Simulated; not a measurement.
## Ta$_{2}$N: 8 runs along one coordinate

System: Ta$_{2}$N (P3m1, 3 atoms in the cell).
Method: DFT PBE, scalar-relativistic, plane waves, PAW, no spin polarisation.

The 8 runs differ only in the geometry, by a shift of atoms along one path in a fixed cell. The shift s is measured from run 5: N3 moves along the Cartesian direction (0.00, 0.00, 1.00), and Ta1 and Ta2 with it in fixed proportion. The structure derives from a Materials Project entry.

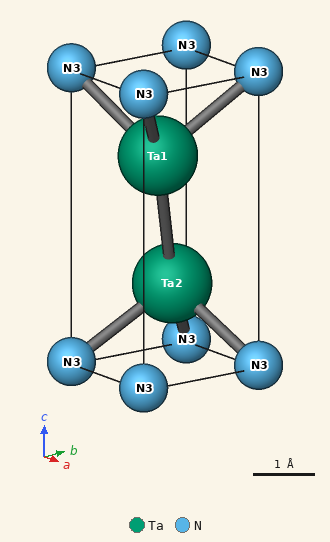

Figure 1. The structure of run 5 (ball-and-stick view of the cell of the calculation, seen slightly off an axis; atoms are numbered from 1 in the order of the input). An atom can appear more than once, as a periodic image.

**Input of run 5**
```yaml
crystal:
  lattice:
    - [3.1011400556, 0.0, 0.0]
    - [-1.5505700278, 2.6856660688, 0.0]
    - [0.0, 0.0, 4.8818900623]
  atoms:
    - { symbol: Ta, position: [0.6666666667, 0.3333333333, 0.744548264] }
    - { symbol: Ta, position: [0.3333333333, 0.6666666667, 0.2547381996] }
    - { symbol: "N", position: [0.0, 0.0, 0.0092177414] }
basis:
  ecutwfc: 420
kpoints:
  mp_grid: { grid: [18, 18, 10] }
hamiltonian:
  xc: pbe
scf:
  occupations: { method: gaussian, width: 0.15 }
output:
  forces: true
  stress: true
  eigenvalues: true
```

Command:
```bash
dft run input.yaml --threads 2 --pin off --max-ram 5120MiB --backend cpu --events-out ev --progress --plain --runs-dir out
```

Lattice vectors (Å) and fractional positions of run 5:
```
   3.101140    0.000000    0.000000
  -1.550570    2.685666    0.000000
   0.000000    0.000000    4.881890
Ta  0.666667  0.333333  0.744548
Ta  0.333333  0.666667  0.254738
N   0.000000  0.000000  0.009218
```

Run 3 differs from it as follows:
```diff
-    - { symbol: Ta, position: [0.6666666667, 0.3333333333, 0.744548264] }
-    - { symbol: Ta, position: [0.3333333333, 0.6666666667, 0.2547381996] }
-    - { symbol: "N", position: [0.0, 0.0, 0.0092177414] }
+    - { symbol: Ta, position: [0.6666666667, 0.3333333333, 0.7447861095] }
+    - { symbol: Ta, position: [0.3333333333, 0.6666666667, 0.2549760451] }
+    - { symbol: "N", position: [0.0, 0.0, 0.0030725805] }
```

**Results, with one run withheld**

```csv
run,shift s of N3 (Å),"free energy per atom, from the lowest run given (meV)",pressure (GPa),force along the path (eV/Å)
1,−0.1650,35.76,1.43,1.887
2,−0.1050,7.21,0.36,0.960
3,−0.0300,?,?,?
4,−0.0150,0.00,0.10,−0.482
5,0.0000,3.01,0.21,−0.721
6,0.0300,12.60,0.56,−1.196
7,0.0450,19.16,0.81,−1.430
8,0.0600,26.89,1.10,−1.660
```

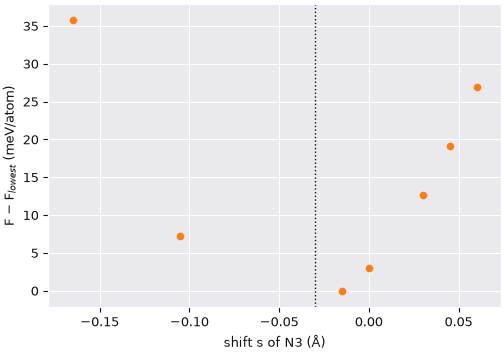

Figure 2. Free energy per atom of the runs given; the dotted line marks run 3.

Fit the runs given and predict run 3.

A cubic polynomial in the coordinate, fitted to the 7 runs given, misses them by at most 0.03 meV per atom. With x = s + 0.0214, it reads F = −0.87809 + 124.99 x + 2654.9 x² + 52.838 x³ (meV per atom). At run 3 it gives −1.76 meV per atom, and the run itself gives −1.81. The slope of the fit gives a force −dF/ds of −0.238 eV/Å along the path (summed over the atoms that move), and the printed forces give −0.241 eV/Å. The fit has its minimum at s = −0.0450 Å.

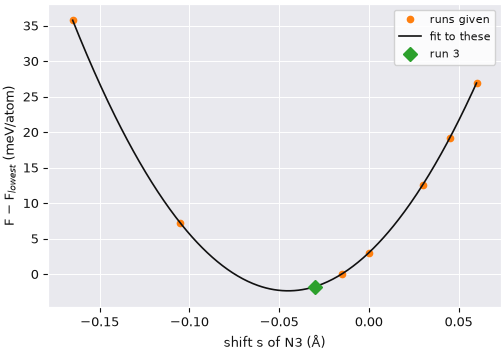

Figure 3. The fit and the withheld run.

**Output, shortened to warnings, some set-up lines, iterations and results (run 3)**
```
Basis set: ecut = 420 eV, 773 PW (Γ), exchange–correlation on 48×48×72 points (8 copies of the dense FFT grid, shifted against one another)
Symmetry: 6 space group operations
k-points: 330 of 3240 (time reversal used)
Initial density: superposition of atomic densities (neutral atoms: chi_scale 0, normalization atom), corrected by the library's trained network
[...]
SCF iter   1: F=—  HF=-20250.921624 eV  |F-HF|=—  |Δ(HF+E_count)|=         —  Δρ=5.19e-3  dr2=1.15e-2  ethr=1.77e-3  ⟨swp⟩=5.0  Hψ=28939  notcnv=0
SCF iter   2: F=—  HF=-20250.920133 eV  |F-HF|=—  |Δ(HF+E_count)|=   1.49e-3  Δρ=3.22e-3  dr2=4.66e-3  ethr=3.72e-5  ⟨swp⟩=1.0  Hψ=9240  notcnv=0
SCF iter   3: F=—  HF=-20250.919449 eV  |F-HF|=—  |Δ(HF+E_count)|=   6.84e-4  Δρ=7.80e-4  dr2=4.36e-4  ethr=1.50e-5  ⟨swp⟩=2.0  Hψ=7735  notcnv=0
SCF iter   4: F=—  HF=-20250.919362 eV  |F-HF|=—  |Δ(HF+E_count)|=   8.63e-5  Δρ=2.65e-4  dr2=2.26e-5  ethr=1.41e-6  ⟨swp⟩=2.0  Hψ=8809  notcnv=0
SCF iter   5: F=—  HF=-20250.919366 eV  |F-HF|=—  |Δ(HF+E_count)|=   3.32e-6  Δρ=5.10e-5  dr2=1.35e-6  ethr=7.28e-8  ⟨swp⟩=2.0  Hψ=8942  notcnv=0
SCF iter   6: F=-20250.919365 eV  HF=-20250.919366 eV  |F-HF|=3.91e-8  |Δ(HF+E_count)|=   1.47e-7  Δρ=1.56e-5  dr2=9.35e-8  ethr=3.23e-10  ⟨swp⟩=4.3  Hψ=27727  notcnv=0
SCF 1 converged in 6 iterations: F = -20250.919365 eV  dr2 = 9.35e-8
SCF converged after 6 iterations
Free energy (F): -20250.919365 eV
Harris-Foulkes:  -20250.919366 eV  (|F-HF|=3.91e-8)
Internal energy: -20250.905335 eV  (E = F + TS)
E sigma→0 (E₀):  -20250.912350 eV
Entropy (-TS):   -0.014031 eV (-4.677 meV/atom)
Fermi energy:    19.696394 eV
--- Per-component energies (eV) ---
  E_band       = -177.068658
  E_kinetic    = 864.447369
  E_local      = -1242.159668  (includes V_loc(G=0)·N_el)
  E_nonlocal   = 73.544373
  E_hartree    = 429.275700
  E_xc         = -498.160494
  E_vxc        = -486.077780  (∫ρ·V_xc dr)
  E_paw        = -16920.603225  (= ΣΔE_a)
  E_vpaw       = -245.373533  (= ΣTr[D̂ρ^β])
  E_aug_tail   = 0.000391  (compensation charges beyond the density's cutoff)
  E_ewald      = -2957.249782
  E_smearing   = -0.014031  (= −TS)
  E_closure    = -0.000000  (closes the sum)
  Σ components = -20250.919365   (vs F -20250.919365, Δ=0.00e0)
--- Forces (eV/Å), atoms counted from 1 ---
  atom   1  Ta     0.00000000    -0.00000000     0.12282304
  atom   2  Ta     0.00000000     0.00000000     0.10924622
  atom   3  N     -0.00000000    -0.00000000    -0.23193513
  max |Σ_I F_I| component: 1.34e-4 eV/Å
--- Stress (GPa, compression-positive) ---
        0.021404       0.000000      -0.000000
        0.000000       0.021404      -0.000000
       -0.000000      -0.000000       0.047696
  P = ⅓ Tr σ = 0.0302 GPa (0.302 kbar)
```

Notes: Spin–orbit coupling is left out, which matters for Ta. The cell holds an odd number of electrons but the run has no spin polarisation.

Time and hardware: 8 timed runs behind this (PBE single point; inputs of 3 atoms) needed 3.3 to 3.6 s of wall time each (median 3.5 s), on 2 threads of AMD EPYC 9R45 (Zen 5). The hosts were shared with other jobs. The program was a development build.
